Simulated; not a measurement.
System: HfO₂, space group Fm-3m (No. 225).

Input of the run:
```
crystal:
  lattice:
    - [0.0, 2.5291489567, 2.5291489567]
    - [2.5291489567, 0.0, 2.5291489567]
    - [2.5291489567, 2.5291489567, 0.0]
  atoms:
    - { symbol: Hf, position: [0.0, 0.0, 0.0] }
    - { symbol: O, position: [0.25, 0.25, 0.25] }
    - { symbol: O, position: [0.75, 0.75, 0.75] }
basis:
  ecutwfc: 420
kpoints:
  mp_grid: { grid: [8, 8, 8] }
hamiltonian:
  xc: pbe
scf:
  occupations: { method: fixed }
output:
  eigenvalues: true
phonons:
  method: dfpt
  dielectric: true
  rigid_motions: translations
  eigenvectors: true
```

Command:
```bash
dft run input.yaml --threads 1 --pin off --max-ram 3072MiB --backend cpu --events-out ev --progress --plain --runs-dir out
```

Computed with an electronic-structure code: infrared-active and silent optical phonons at the zone centre of an insulator with atoms at rest in the given cell, intensity summed over the level, zero macroscopic field, imaginary frequencies are negative; PAW. Level: PBE, no spin polarisation.

- wave cutoff: 420 eV
- k mesh: 8×8×8
- occupations: fixed
- pressure: 6 GPa

Describe the result: the infrared spectrum of the zone-centre phonons.

The strongest infrared line is at 239.7 cm⁻¹, the only infrared-active level.

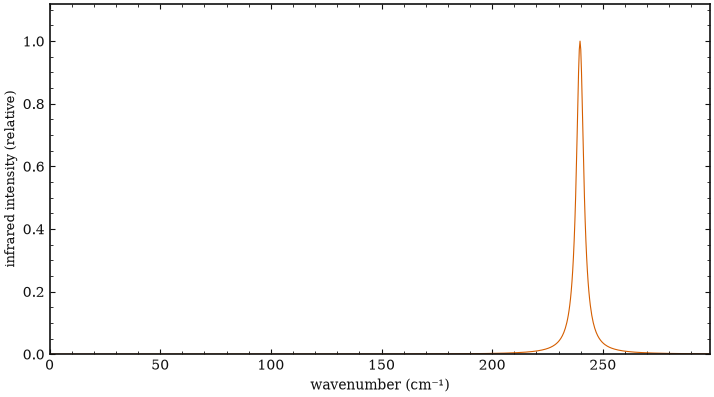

Lines are broadened by Lorentzians of 4 cm⁻¹ full width; the spectrum is scaled to its strongest line. These are zero-field (TO) frequencies; inactive modes don't show.

Run time: a run of the PBE phonon calculation behind this took 27 s of wall time on one thread of Intel Xeon Platinum 8488C (Sapphire Rapids), with a peak memory of 0.66 GiB. The host was shared, and the program was a development build.
